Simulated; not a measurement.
MnCl2: several calculations on one system

**1. Relaxation**

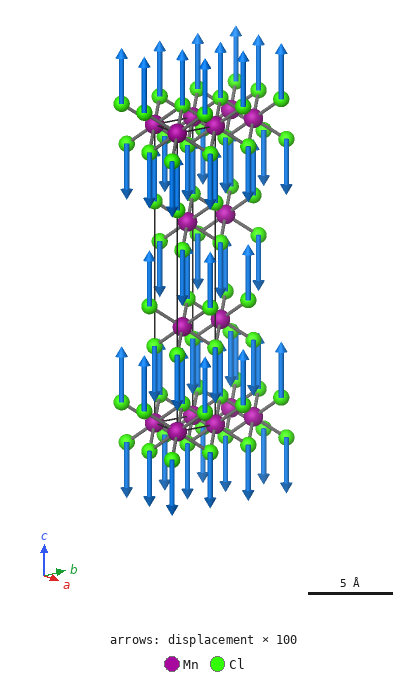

This is a relaxation of solid MnCl2 (set up in R-3m). The starting structure is drawn; blue arrows show the displacements (the part carried along by the change of the cell is left out), 100 times their true length.

A ball-and-stick model of the conventional cell (3 times the calculation's cell), repeated 1 × 2 × 1 with one cell outlined, seen slightly off an axis. Lengths and directions refer to the drawn axes.

Case: volume × 0.97, shape and atoms relaxed.

Computed with DFT r2SCAN, scalar-relativistic, plane waves, PAW.

The input:
```yaml
crystal:
  lattice:
    - [1.8284501115, 1.0556561641, 5.9962878133]
    - [-1.8284501115, 1.0556561641, 5.9962878133]
    - [0.0, -2.1113123281, 5.9962878133]
  atoms:
    - { symbol: Mn, position: [0.0, 0.0, 0.0], spin: 4.91 }
    - { symbol: Cl, position: [0.257240587, 0.257240587, 0.257240587] }
    - { symbol: Cl, position: [0.742759413, 0.742759413, 0.742759413] }
basis:
  ecutwfc: 500
kpoints:
  mp_grid: { grid: [9, 9, 9] }
hamiltonian:
  xc: r2scan
scf:
  occupations: { method: gaussian, width: 0.02 }
output:
  forces: true
  stress: true
  eigenvalues: true
  populations: true
magnetization:
  spin_polarized: true
relax:
  adjacent_minimum: "off"
  f_tol: 0.01
  max_steps: 30
  cell: { stress_tol: 0.1, fix: [volume] }
```

Q: Which element moves most?

A: Chlorine: up to 0.034 Å, against 0.000 Å for manganese.

Q: Describe the change and its energy.

A: After 3 accepted moves (4 points after the start) the energy has fallen by 2.6 meV per atom. The largest force component goes from 0.21 to 0.0017 eV/Å. The pressure goes from 1.63 to 0.44 GPa. At 1 point the geometry stayed and the basis and grid were re-selected for the new cell (energy shift of less than 0.05 meV per atom at most each time). The largest moves relative to the cell, 0.034 Å, are those of Cl2 and Cl3. Cl2 goes along −c. Mn stays in place. The drawn cell changes at constant volume: a = b 3.657 → 3.682 Å (+0.7 %), c 17.989 → 17.748 Å (−1.3 %). Some distances before and after: Mn1–Cl2 2.516 → 2.537 Å. The space group stays R-3m (No. 166).

**2. Relaxation**

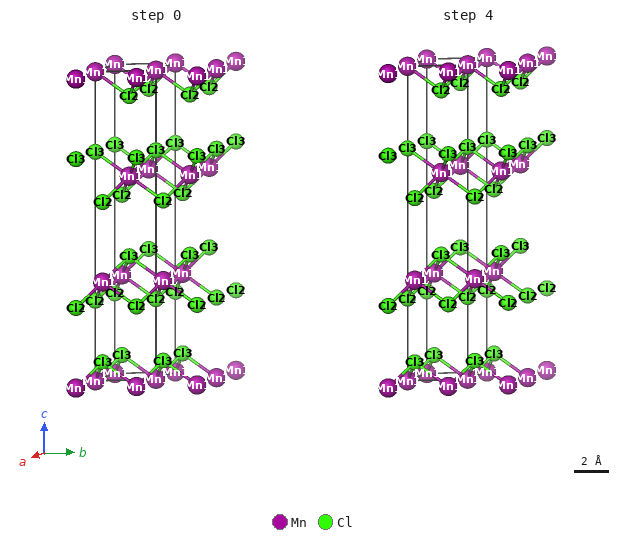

The structure of crystalline MnCl$_{2}$ (set up in R-3m) before (left) and after (right) a relaxation, at one scale.

A ball-and-stick model of the conventional cell (3 times the calculation's cell), repeated 2 × 2 × 1 with one cell outlined, seen slightly off an axis. Lengths and directions refer to the drawn axes.

Case: volume × 1.06, shape and atoms relaxed.

Theory: DFT r2SCAN, scalar-relativistic, plane waves, PAW. (plane-wave cutoff 500 eV; k-point mesh 9 × 9 × 9; occupations gaussian; smearing width 0.02 eV; collinear spin; cell relaxed at fixed volume; force threshold 0.01 eV/Å; at most 30 steps)

Describe what moved and what it gained.

The largest moves relative to the cell, 0.038 Å, are those of Cl2 and Cl3. Cl2 goes along +c. Mn stays in place. The drawn cell changes at constant volume: a = b 3.738 → 3.706 Å (−0.9 %), c 18.815 → 19.144 Å (+1.7 %). Near-neighbour distances that change, for instance: Mn1–Cl2 2.570 → 2.547 Å. The space group stays R-3m (No. 166). The energy falls by 8.6 meV per cell of the calculation in 3 accepted moves (4 points after the start). Largest force component: 0.19 eV/Å at the start, 0.0063 eV/Å at the end. Pressure: −1.55 GPa at the start and −0.39 GPa at the end. At 1 point the geometry stayed and the basis and grid were re-selected for the new cell (energy shift of less than 0.05 meV per cell of the calculation at most each time).

**3. A change**

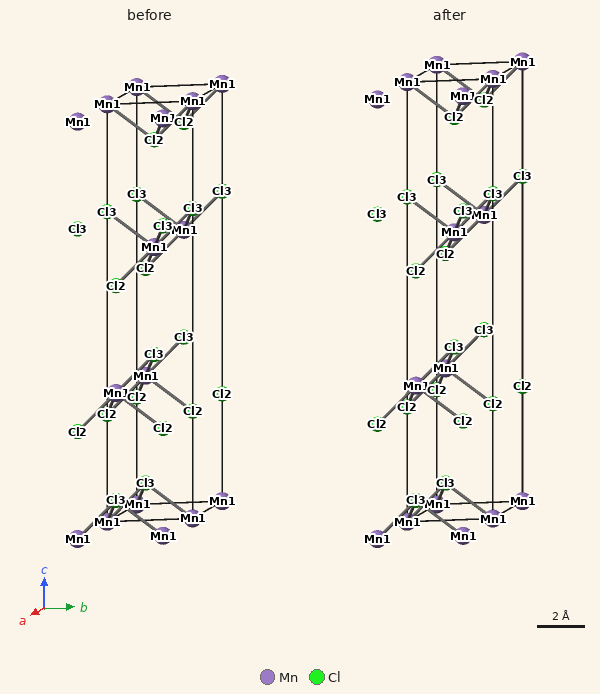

Left: crystalline MnCl2 (set up in R-3m). Right: the same structure after one change, at the same scale. The picture is a ball-and-stick view of the conventional cell (3 times the calculation's cell), repeated 2 × 1 × 1 with one cell outlined, seen slightly off an axis. Lengths and directions refer to the drawn axes.

Theory: DFT r2SCAN, scalar-relativistic, plane waves, PAW. Set-up: plane-wave cutoff 500 eV; k-point mesh 9 × 9 × 9; occupations gaussian; smearing width 0.02 eV; collinear spin.

> What distinguishes the right structure from the left one?

The volume is changed by +6.0 %. The cell's shape and the atoms are relaxed at that volume.

> And its effect?

The energy rises by 1.8 meV per atom. The pressure goes from 0.0 to −0.4 GPa. The absolute magnetisation stays at 5.00 μB per cell. The drawn cell changes as follows: a = b 3.694 → 3.706 Å (+0.3 %), c 18.172 → 19.144 Å (+5.3 %); the volume changes by +6.0 %. The largest moves relative to the cell, 0.074 Å, are those of Cl2 and Cl3. Cl3 goes along −c. Mn stays in place. Near-neighbour distances before and after: Cl–Mn 2.542 → 2.547 Å. The space group stays R-3m (No. 166).

Wall times with 3 atoms in the input: r2SCAN fixed-volume relaxation (2 runs), 2.5 to 2.6 min each; r2SCAN cell relaxation, 3.7 min. They ran on one thread (processor not recorded). The times give a sense of scale, and aren't a controlled comparison. The program was a development build.
